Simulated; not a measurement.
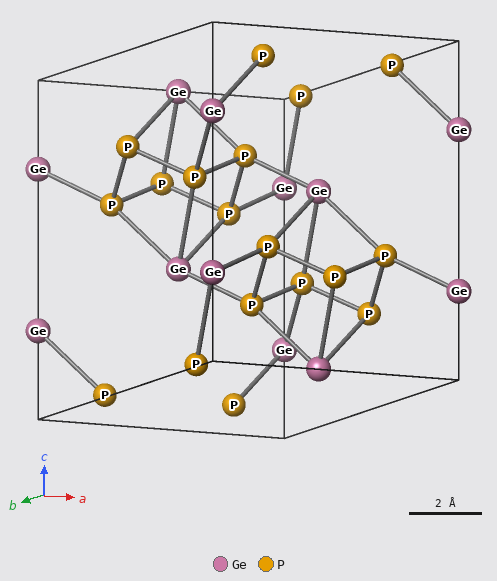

Phonons of a crystal of GeP3, at the zone centre. The picture is a ball-and-stick view of the conventional cell (3 times the calculation's cell), seen from a free direction. Lengths and directions refer to the drawn axes.

Theory: DFT PBE, scalar-relativistic, plane waves, PAW.

Input
```yaml
crystal:
  lattice:
    - [3.5558375622, 2.0529637738, 3.3474860641]
    - [-3.5558375622, 2.0529637738, 3.3474860641]
    - [0.0, -4.1059275475, 3.3474860641]
  atoms:
    - { symbol: Ge, position: [0.2617447287, 0.2617447287, 0.2617447287] }
    - { symbol: Ge, position: [0.7382552713, 0.7382552713, 0.7382552713] }
    - { symbol: P, position: [0.787398469, 0.2636286727, 0.787398469] }
    - { symbol: P, position: [0.787398469, 0.787398469, 0.2636286727] }
    - { symbol: P, position: [0.2636286727, 0.787398469, 0.787398469] }
    - { symbol: P, position: [0.212601531, 0.7363713273, 0.212601531] }
    - { symbol: P, position: [0.7363713273, 0.212601531, 0.212601531] }
    - { symbol: P, position: [0.212601531, 0.212601531, 0.7363713273] }
basis:
  ecutwfc: 420
kpoints:
  mp_grid: { grid: [6, 6, 6] }
hamiltonian:
  xc: pbe
scf:
  occupations: { method: fermi_dirac, width: 0.15 }
output:
  eigenvalues: true
phonons:
  method: dfpt
  eigenvectors: true
```

Command:
```bash
dft run input.yaml --threads 1 --pin off --max-ram 2560MiB --backend cpu --events-out ev --progress --plain --runs-dir out
```

The frequencies depend somewhat on the k-mesh and the smearing.

> Which optical modes does it have, at what frequencies, and is it stable there?

The calculation's cell holds 8 atoms, so there are 21 optical modes, in 14 levels. The optical modes span 4E_g + 3A₁g + 2A₂u + A₂g + 3E_u + A₁u. No level is unstable.

```json
{"level": "1", "symmetry": "E_g", "frequency (cm⁻¹)": "102", "activity": "Raman-active"}
{"level": "2", "symmetry": "A₁g", "frequency (cm⁻¹)": "106", "activity": "Raman-active"}
{"level": "3", "symmetry": "A₂u", "frequency (cm⁻¹)": "144", "activity": "infrared-active"}
{"level": "4", "symmetry": "A₂g", "frequency (cm⁻¹)": "146", "activity": "silent"}
{"level": "5", "symmetry": "E_g", "frequency (cm⁻¹)": "150", "activity": "Raman-active"}
{"level": "6", "symmetry": "E_u", "frequency (cm⁻¹)": "165", "activity": "infrared-active"}
{"level": "7", "symmetry": "E_g", "frequency (cm⁻¹)": "240", "activity": "Raman-active"}
{"level": "8", "symmetry": "E_u", "frequency (cm⁻¹)": "257", "activity": "infrared-active"}
{"level": "9", "symmetry": "A₁g", "frequency (cm⁻¹)": "305", "activity": "Raman-active"}
{"level": "10", "symmetry": "A₂u", "frequency (cm⁻¹)": "328", "activity": "infrared-active"}
{"level": "11", "symmetry": "A₁u", "frequency (cm⁻¹)": "363", "activity": "silent"}
{"level": "12", "symmetry": "E_g", "frequency (cm⁻¹)": "385", "activity": "Raman-active"}
{"level": "13", "symmetry": "E_u", "frequency (cm⁻¹)": "394", "activity": "infrared-active"}
{"level": "14", "symmetry": "A₁g", "frequency (cm⁻¹)": "403", "activity": "Raman-active"}
```

The crystal is a metal, so free carriers screen the infrared response.

The modes drawn as arrows (one member of each degenerate set), 6 of the levels:

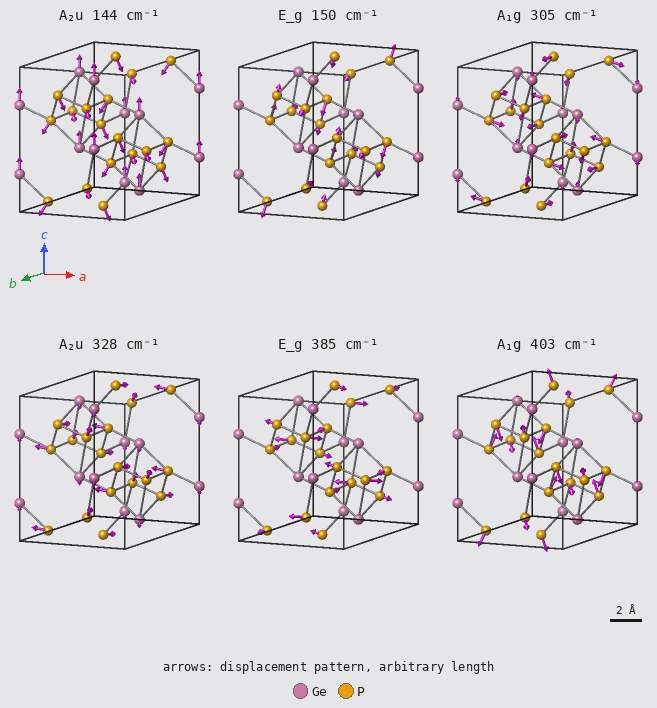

Time and hardware: the PBE phonon run behind this took 5.4 min on one thread of Intel Xeon Platinum 8488C (Sapphire Rapids), with a peak memory of 2 GiB. The host was shared, so the time is rough. The program was a development build.
